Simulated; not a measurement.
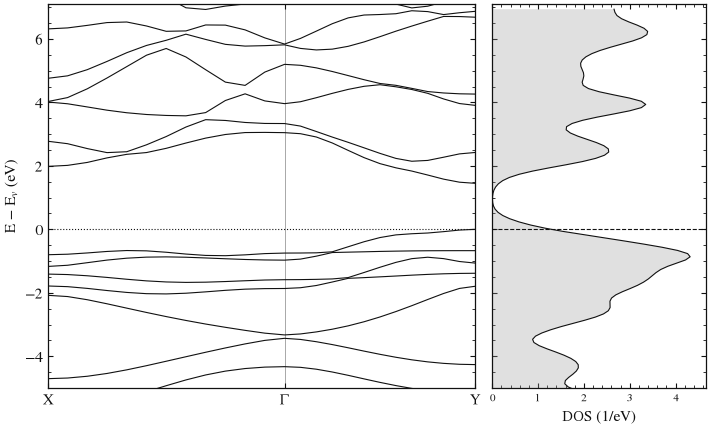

Describe the figure.

Band structure and density of states of InSe, space group C2/m (No. 12), 4 atoms in the primitive cell (a = 6.18 Å, b = 6.18 Å, c = 5.07 Å, α = 108.68°, β = 108.68°, γ = 38.85°). Computed with an electronic-structure code: PBEsol, all-electron LAPW, no spin polarisation, no spin-orbit coupling, 7×7×6 k mesh, Fermi-Dirac smearing of 0.05 eV. Energies are counted from the top of the valence band. The DOS curve is built from the levels of the k mesh with Gaussians 0.55 eV wide, which also blur the band edges; ripples of that width can come from the mesh.

The material is gapped. The gap along this path is 1.45 eV and direct: both edges lie at Y. Points of the k mesh that the path doesn't sample narrow it to 1.08 eV. The top valence level at Y is a single band, not degenerate (spin aside). The top valence band spans 0.8 eV and the lowest conduction band 1.6 eV. The direct gaps are 1.45 eV at Y, 2.78 eV at X and 3.79 eV at Γ.

Spin-orbit coupling is left out, which matters for In and Se. LDA, GGA and most meta-GGA functionals understate gaps. The cell comes from a database of computed structures, and whether it is the stable form of this composition wasn't checked. In reduced coordinates of the cell that was run, X is (0, 0.5, 0) and Y is (0, 0, −0.5).

A run of the PBEsol band structure behind this (4 atoms in its input) took 51 s of wall time on 2 threads of Arm Neoverse V2, with a peak memory of 0.87 GiB. Command: `dft run input.yaml --threads 2 --pin off --max-ram 8192MiB --backend cpu --events-out ev --progress --plain --runs-dir out`. The host was shared, and the program was a development build.
